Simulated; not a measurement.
System: WS₂.

```
CELL_PARAMETERS angstrom
3.18162 0.00000 0.00000
-1.59081 2.75536 0.00000
0.00000 0.00000 13.06678
ATOMIC_POSITIONS crystal
W 0.33333 0.66667 0.25000
W 0.66667 0.33333 0.75000
S 0.33333 0.66667 0.63065
S 0.66667 0.33333 0.13065
S 0.33333 0.66667 0.86935
S 0.66667 0.33333 0.36935
```

Space group P6₃/mmc; a cell that goes back to a database of computed crystals (as listed there, or changed since), not necessarily the ambient phase; started from the database_194 prototype, which need not be the ambient phase.

These are results of DFT r2SCAN, scalar-relativistic, plane waves, PAW, not measurements.

Predict the valence pseudo-density and electron localisation function between the atoms.

Answer. W–S (2.41 Å): ρ at the midpoint is about 0.63 e/Å³; the ELF peaks at about 0.85 in the valence shell of S, 0.8 Å from its nucleus, and is about 0.50 at the midpoint.

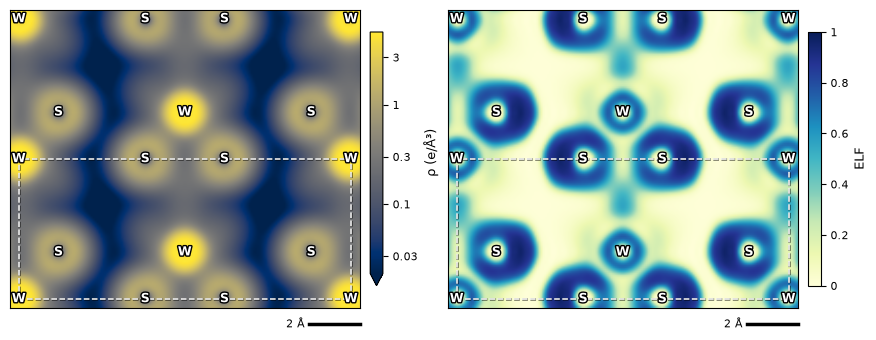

Computed valence pseudo-density and electron localisation function on the (110) plane of the conventional cell, in this order. 

Run time: the r2SCAN cell relaxation behind this (6 atoms in its input) took 84 s (wall time) on one thread of Intel Xeon 6975P-C (Granite Rapids), with a peak memory of 0.7 GiB. The host was shared with other jobs. The program was a development build.
